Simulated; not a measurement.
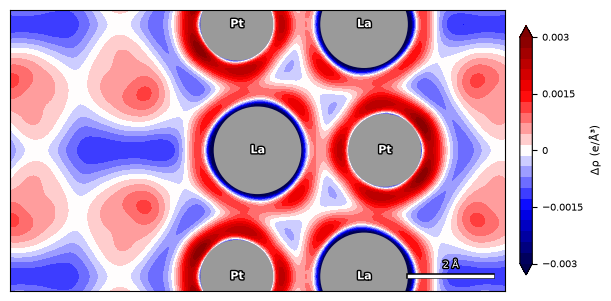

LaPt: difference of two self-consistent densities at the same geometry, ρ(LDA) − ρ(PBE), on the (101) plane of the conventional cell. Grey discs cover the cores, where the PAW densities can't be compared. Cores are masked to 1.0 Å (La) and 0.9 Å (Pt).

Space group Cmcm. Spin-orbit coupling, left out here, splits and shifts the levels of such heavy elements, by tenths of an eV up to several eV. The cell comes from a database of computed structures, not from a measurement.

Both runs: unnamed code, scalar-relativistic, plane waves and PAW, same cutoff, k-points and PAW files (made with PBE).

```cif
data_structure
_symmetry_space_group_name_H-M 'P 1'
_symmetry_Int_Tables_number 1
_cell_length_a 3.9850
_cell_length_b 11.1658
_cell_length_c 4.5463
_cell_angle_alpha 90.000
_cell_angle_beta 90.000
_cell_angle_gamma 90.000
_cell_volume 202.29
loop_
_atom_site_label
_atom_site_type_symbol
_atom_site_fract_x
_atom_site_fract_y
_atom_site_fract_z
_atom_site_occupancy
La1 La 0.00000 0.13562 0.75000 1
La2 La 0.50000 0.63562 0.75000 1
La3 La 0.00000 0.86438 0.25000 1
La4 La 0.50000 0.36438 0.25000 1
Pt1 Pt 0.00000 0.40880 0.75000 1
Pt2 Pt 0.50000 0.90880 0.75000 1
Pt3 Pt 0.00000 0.59120 0.25000 1
Pt4 Pt 0.50000 0.09120 0.25000 1
```

> How does the change of level move the electrons?

Against PBE, and outside the masked cores, the largest gain, 0.005 e/Å³, lies 1.0 Å from a platinum nucleus, and the largest loss lies at the edge of the masked core of La. Bader charges are La +1.43 and Pt −1.43 e with PBE and La +1.40 and Pt −1.40 e with LDA. Among metals such charges hang on how the charge between the atoms is shared out. At this volume the pressure is 1 GPa with PBE and −6 GPa with LDA.

Run times: 45 s (LDA) and 50 s (base cell), on 1 thread of Intel(R) Xeon(R) Platinum 8488C (Sapphire Rapids), on a shared host.
